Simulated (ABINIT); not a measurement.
# Optical-spectrum calculation of WC (part 2 of 2)

WC (Fm-3m, 2 atoms in the cell); Kohn-Sham DFT of a periodic cell, PBEsol, PseudoDojo NC SR PBEsol v0.4.1 standard, no spin polarisation (ABINIT 10.8.3); cutoff 1006.82 eV, 6×6×6 k-mesh, fermi-dirac of 0.05 eV. The structure derives from a Materials Project entry.

Geometry of the input (Å; fractional positions):
```
0.0000  2.1927  2.1927
2.1927  0.0000  2.1927
2.1927  2.1927  0.0000
W  0.0000  0.0000  0.0000
C  0.5000  0.5000  0.5000
```

**What the program printed, continued**
```
--- !ResultsGS
iteration_state: {dtset: 1, }
comment   : Summary of ground state results
lattice_vectors:
- [  0.0000000,   4.1435722,   4.1435722, ]
- [  4.1435722,   0.0000000,   4.1435722, ]
- [  4.1435722,   4.1435722,   0.0000000, ]
lattice_lengths: [   5.85990,    5.85990,    5.85990, ]
lattice_angles: [ 60.000,  60.000,  60.000, ] # degrees, (23, 13, 12)
lattice_volume:   1.4228357E+02
convergence: {deltae: -7.105E-14, res2:  2.039E-14, residm:  6.917E-04, diffor: null, }
etotal    :  -8.18200810E+01
entropy   :   0.00000000E+00
fermie    :   6.75532296E-01
cartesian_stress_tensor: # hartree/bohr^3
- [  3.38046236E-04,   0.00000000E+00,   0.00000000E+00, ]
- [  0.00000000E+00,   3.38046236E-04,   0.00000000E+00, ]
- [  0.00000000E+00,   0.00000000E+00,   3.38046236E-04, ]
pressure_GPa:  -9.9457E+00
xred      :
- [  0.0000E+00,   0.0000E+00,   0.0000E+00,  W]
- [  5.0000E-01,   5.0000E-01,   5.0000E-01,  C]
cartesian_forces: # hartree/bohr
- [ -0.00000000E+00,  -0.00000000E+00,  -0.00000000E+00, ]
- [ -0.00000000E+00,  -0.00000000E+00,  -0.00000000E+00, ]
force_length_stats: {min:   0.00000000E+00, max:   0.00000000E+00, mean:   0.00000000E+00, }
...

 Integrated electronic density in atomic spheres:
 ------------------------------------------------
 Atom  Sphere_radius  Integrated_density
    1        2.00000         10.14462243
    2        2.00000          4.07697690
================================================================================

 ----iterations are completed or convergence reached----

 Mean square residual over all n,k,spin=   32.050E-07; max=  69.172E-05
 reduced coordinates (array xred) for    2 atoms
       0.000000000000      0.000000000000      0.000000000000
       0.500000000000      0.500000000000      0.500000000000
 rms dE/dt=  0.0000E+00; max dE/dt=  0.0000E+00; dE/dt below (all hartree)
    1       0.000000000000      0.000000000000      0.000000000000
    2       0.000000000000      0.000000000000      0.000000000000

 cartesian coordinates (angstrom) at end:
    1      0.00000000000000     0.00000000000000     0.00000000000000
    2      2.19268399853973     2.19268399853973     2.19268399853973

 cartesian forces (hartree/bohr) at end:
    1     -0.00000000000000    -0.00000000000000    -0.00000000000000
    2     -0.00000000000000    -0.00000000000000    -0.00000000000000
 frms,max,avg= 0.0000000E+00 0.0000000E+00   0.000E+00  0.000E+00  0.000E+00 h/b

 cartesian forces (eV/Angstrom) at end:
    1     -0.00000000000000    -0.00000000000000    -0.00000000000000
    2     -0.00000000000000    -0.00000000000000    -0.00000000000000
 frms,max,avg= 0.0000000E+00 0.0000000E+00   0.000E+00  0.000E+00  0.000E+00 e/A
 length scales=  5.859896055400  5.859896055400  5.859896055400 bohr
              =  3.100923448674  3.100923448674  3.100923448674 angstroms
 Fermi (or HOMO) energy (hartree) =   0.67553   Average Vxc (hartree)=  -0.52331
 Eigenvalues (hartree) for nkpt=  28  k points:
 kpt#   1, nband= 13, wtk=  0.02778, kpt= -0.0833 -0.1667  0.0000 (reduced coord)
  -2.08922   -0.77058   -0.76726   -0.76692    0.12637    0.50403    0.53461    0.54966
   0.58455    0.63907    0.68248    0.72534    0.79064
      occupation numbers for kpt#   1
   2.00000    2.00000    2.00000    2.00000    2.00000    2.00000    2.00000    2.00000
   2.00000    2.00000    0.04469    0.00000    0.00000
 prteigrs : prtvol=0 or 1, do not print more k-points.

--- !EnergyTerms
iteration_state     : {dtset: 1, }
comment             : Components of total free energy in Hartree
kinetic             :  2.43944642578733E+01
hartree             :  8.57170354456783E+00
xc                  : -1.86050022415101E+01
Ewald energy        : -6.60083123933532E+01
psp_core            :  2.00676533090342E+00
local_psp           : -4.45785033430352E+01
non_local_psp       :  1.23990588566260E+01
internal            : -8.18198259879279E+01
'-kT*entropy'       : -2.55032065922345E-04
total_energy        : -8.18200810199939E+01
total_energy_eV     : -2.22643782731251E+03
band_energy         : -4.40475797690374E+00
...

 Cartesian components of stress tensor (hartree/bohr^3)
  sigma(1 1)=  3.38046236E-04  sigma(3 2)=  0.00000000E+00
  sigma(2 2)=  3.38046236E-04  sigma(3 1)=  0.00000000E+00
  sigma(3 3)=  3.38046236E-04  sigma(2 1)=  0.00000000E+00

-Cartesian components of stress tensor (GPa)         [Pressure= -9.9457E+00 GPa]
- sigma(1 1)=  9.94566363E+00  sigma(3 2)=  0.00000000E+00
- sigma(2 2)=  9.94566363E+00  sigma(3 1)=  0.00000000E+00
- sigma(3 3)=  9.94566363E+00  sigma(2 1)=  0.00000000E+00

================================================================================
== DATASET  2 ==================================================================

--- !DatasetInfo
iteration_state: {dtset: 2, }
dimensions: {natom: 2, nkpt: 28, mband: 21, nsppol: 1, nspinor: 1, nspden: 1, mpw: 1550, }
cutoff_energies: {ecut:  37.0, pawecutdg:  -1.0, }
electrons: {nelect:   1.80000000E+01, charge:   0.00000000E+00, occopt:   3.00000000E+00, tsmear:   1.83747000E-03, }
meta: {optdriver: 0, ionmov: 0, optcell: 0, iscf: -3, paral_kgb: 0, }
...

 mkfilename : getden/=0, take file _DEN from output of DATASET   1.

 Real(R)+Recip(G) space primitive vectors, cartesian coordinates (Bohr,Bohr^-1):
 R(1)=  0.0000000  4.1435722  4.1435722  G(1)= -0.1206688  0.1206688  0.1206688
 R(2)=  4.1435722  0.0000000  4.1435722  G(2)=  0.1206688 -0.1206688  0.1206688
 R(3)=  4.1435722  4.1435722  0.0000000  G(3)=  0.1206688  0.1206688 -0.1206688
 Unit cell volume ucvol=  1.4228357E+02 bohr^3
 Angles (23,13,12)=  6.00000000E+01  6.00000000E+01  6.00000000E+01 degrees

 getcut: wavevector=  0.0000  0.0000  0.0000  ngfft=  36  36  36
         ecut(hartree)=     37.000   => boxcut(ratio)=   2.24361

 getcut : COMMENT -
  Note that boxcut > 2.2 ; recall that boxcut=Gcut(box)/Gcut(sphere) = 2
  is sufficient for exact treatment of convolution.
  Such a large boxcut is a waste : you could raise ecut
  e.g. ecut=   46.562355 Hartrees makes boxcut=2

--------------------------------------------------------------------------------

================================================================================

--- !BeginCycle
iteration_state: {dtset: 2, }
solver: {iscf: -3, nstep: 120, nline: 4, wfoptalg: 0, }
tolerances: {tolwfr: 1.00E-12, }
...

     iter   Etot(hartree)      deltaE(h)  residm     vres2
 Non-SCF case, kpt    1 ( -0.08333 -0.16667  0.00000), residuals and eigenvalues=
  3.76E-13  7.27E-13  4.68E-13  4.52E-13  1.33E-13  4.37E-13  9.69E-13  4.25E-13
  5.53E-13  5.31E-13  2.54E-13  1.17E-13  1.91E-13  3.68E-13  3.51E-13  4.16E-13
  6.07E-13  4.94E-11  1.19E-09  5.23E-04  9.93E-04
 -2.0892E+00 -7.7058E-01 -7.6726E-01 -7.6692E-01  1.2637E-01  5.0403E-01
  5.3461E-01  5.4966E-01  5.8455E-01  6.3907E-01  6.8248E-01  7.2534E-01
  7.9064E-01  9.6795E-01  1.0916E+00  1.3624E+00  1.3880E+00  1.4715E+00
  1.5302E+00  1.7088E+00  1.7385E+00
 prteigrs : prtvol=0 or 1, do not print more k-points.

--- !ResultsGS
iteration_state: {dtset: 2, }
comment   : Summary of ground state results
lattice_vectors:
- [  0.0000000,   4.1435722,   4.1435722, ]
- [  4.1435722,   0.0000000,   4.1435722, ]
- [  4.1435722,   4.1435722,   0.0000000, ]
lattice_lengths: [   5.85990,    5.85990,    5.85990, ]
lattice_angles: [ 60.000,  60.000,  60.000, ] # degrees, (23, 13, 12)
lattice_volume:   1.4228357E+02
convergence: {deltae:  0.000E+00, res2:  0.000E+00, residm:  9.928E-13, diffor:  0.000E+00, }
etotal    :  -8.18200810E+01
entropy   :   0.00000000E+00
fermie    :   6.75532297E-01
cartesian_stress_tensor: null
pressure_GPa: null
xred      :
- [  0.0000E+00,   0.0000E+00,   0.0000E+00,  W]
- [  5.0000E-01,   5.0000E-01,   5.0000E-01,  C]
cartesian_forces: null
force_length_stats: {min: null, max: null, mean: null, }
...

 Integrated electronic density in atomic spheres:
 ------------------------------------------------
 Atom  Sphere_radius  Integrated_density
    1        2.00000         10.14462242
    2        2.00000          4.07697691
================================================================================

 ----iterations are completed or convergence reached----

 Mean square residual over all n,k,spin=   41.485E-14; max=  99.282E-14
 reduced coordinates (array xred) for    2 atoms
       0.000000000000      0.000000000000      0.000000000000
       0.500000000000      0.500000000000      0.500000000000

 cartesian coordinates (angstrom) at end:
    1      0.00000000000000     0.00000000000000     0.00000000000000
    2      2.19268399853973     2.19268399853973     2.19268399853973
 length scales=  5.859896055400  5.859896055400  5.859896055400 bohr
              =  3.100923448674  3.100923448674  3.100923448674 angstroms
 Eigenvalues (hartree) for nkpt=  28  k points:
 kpt#   1, nband= 21, wtk=  0.02778, kpt= -0.0833 -0.1667  0.0000 (reduced coord)
  -2.08922   -0.77058   -0.76726   -0.76692    0.12637    0.50403    0.53461    0.54966
   0.58455    0.63907    0.68248    0.72534    0.79064    0.96795    1.09159    1.36238
   1.38797    1.47153    1.53017    1.70883    1.73849
      occupation numbers for kpt#   1
   2.00000    2.00000    2.00000    2.00000    2.00000    2.00000    2.00000    2.00000
   2.00000    2.00000    0.04469    0.00000    0.00000    0.00000    0.00000    0.00000
   0.00000    0.00000    0.00000    0.00000    0.00000
 prteigrs : prtvol=0 or 1, do not print more k-points.

--- !EnergyTerms
iteration_state     : {dtset: 2, }
comment             : Components of total free energy in Hartree
kinetic             :  2.43944640964716E+01
hartree             :  8.57170354456784E+00
xc                  : -1.86050022415101E+01
Ewald energy        : -6.60083123933532E+01
psp_core            :  2.00676533090342E+00
local_psp           : -4.45785033430352E+01
non_local_psp       :  1.23990590049644E+01
internal            : -8.18198260009913E+01
'-kT*entropy'       : -2.55032067271817E-04
total_energy        : -8.18200810330585E+01
...

--- !EnergyTermsDC
iteration_state     : {dtset: 2, }
comment             : '"Double-counting" decomposition of free energy'
band_energy         : -4.40475795844065E+00
Ewald energy        : -6.60083123933532E+01
psp_core            :  2.00676533090342E+00
xc_dc               : -1.34135209670363E+01
internal            : -8.18198259879267E+01
'-kT*entropy'       : -2.55032067271817E-04
total_energy_dc     : -8.18200810199939E+01
...

================================================================================
== DATASET  3 ==================================================================

--- !DatasetInfo
iteration_state: {dtset: 3, }
dimensions: {natom: 2, nkpt: 28, mband: 17, nsppol: 1, nspinor: 1, nspden: 1, mpw: 1550, }
cutoff_energies: {ecut:  37.0, pawecutdg:  -1.0, }
electrons: {nelect:   1.80000000E+01, charge:   0.00000000E+00, occopt:   3.00000000E+00, tsmear:   1.83747000E-03, }
meta: {optdriver: 8, wfk_task: 7, }
...

 mkfilename : getwfk/=0, take file _WFK from output of DATASET   2.

--------------------------------------------------------------------------------

 Computation of velocity matrix elements (DDK)

 Parameters extracted from the Abinit header:
    ecut:     37.0
    nkpt:    864
    mband:   21
    nsppol:  1
    nspinor: 1
    useylm:  0
    inclvkb: 2
    bmin: 1, bmax: 21
    Computing diagonal and off-diagonal matrix elements
    Between band index bmin: 1, bmax: 21

== END DATASET(S) ==============================================================
================================================================================

 -outvars: echo values of variables after computation  --------
            acell      5.8598960554E+00  5.8598960554E+00  5.8598960554E+00 Bohr
           etotal1    -8.1820081020E+01
           etotal2    -8.1820081020E+01
           etotal3     0.0000000000E+00
            fcart1    -0.0000000000E+00 -0.0000000000E+00 -0.0000000000E+00
                      -0.0000000000E+00 -0.0000000000E+00 -0.0000000000E+00
            fcart3     0.0000000000E+00  0.0000000000E+00  0.0000000000E+00
                       0.0000000000E+00  0.0000000000E+00  0.0000000000E+00
            rprim      0.0000000000E+00  7.0710678120E-01  7.0710678120E-01
                       7.0710678120E-01  0.0000000000E+00  7.0710678120E-01
                       7.0710678120E-01  7.0710678120E-01  0.0000000000E+00
           strten1     3.3804623579E-04  3.3804623579E-04  3.3804623579E-04
                       0.0000000000E+00  0.0000000000E+00  0.0000000000E+00
           strten3     0.0000000000E+00  0.0000000000E+00  0.0000000000E+00
                       0.0000000000E+00  0.0000000000E+00  0.0000000000E+00
           xangst      0.0000000000E+00  0.0000000000E+00  0.0000000000E+00
                       2.1926839985E+00  2.1926839985E+00  2.1926839985E+00
             xred      0.0000000000E+00  0.0000000000E+00  0.0000000000E+00
                       5.0000000000E-01  5.0000000000E-01  5.0000000000E-01
 Calculation completed.
```

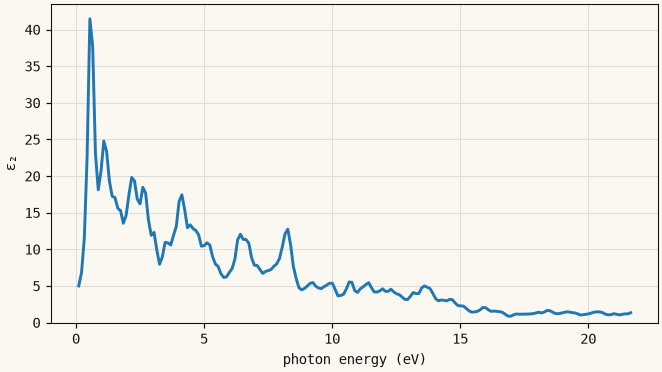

Imaginary part of the dielectric function (first component that the program prints). The highest peak, 41.5, lies at 0.54 eV.

**Summary**

| quantity | value |
| --- | --- |
| outcome | converged |
| space group (tolerance 0.01 Å) | Fm-3m (225) |
| electrons treated | 18 |
| free energy | −2226.4378 eV |
| Fermi energy of the self-consistent step | 18.382 eV |
| pressure | −9.95 GPa |
| largest force (length of the vector) | under 0.001 eV/Å |

**Remarks**

Points of doubt noted for this run: no intraband term. Spin–orbit coupling is left out, which matters for W. The cell is under a tension of 9.9 GPa at this level, so it is not at its volume of zero pressure.

Hardware: one thread of Intel Xeon Platinum 8375C (Ice Lake). The host was shared with other jobs.
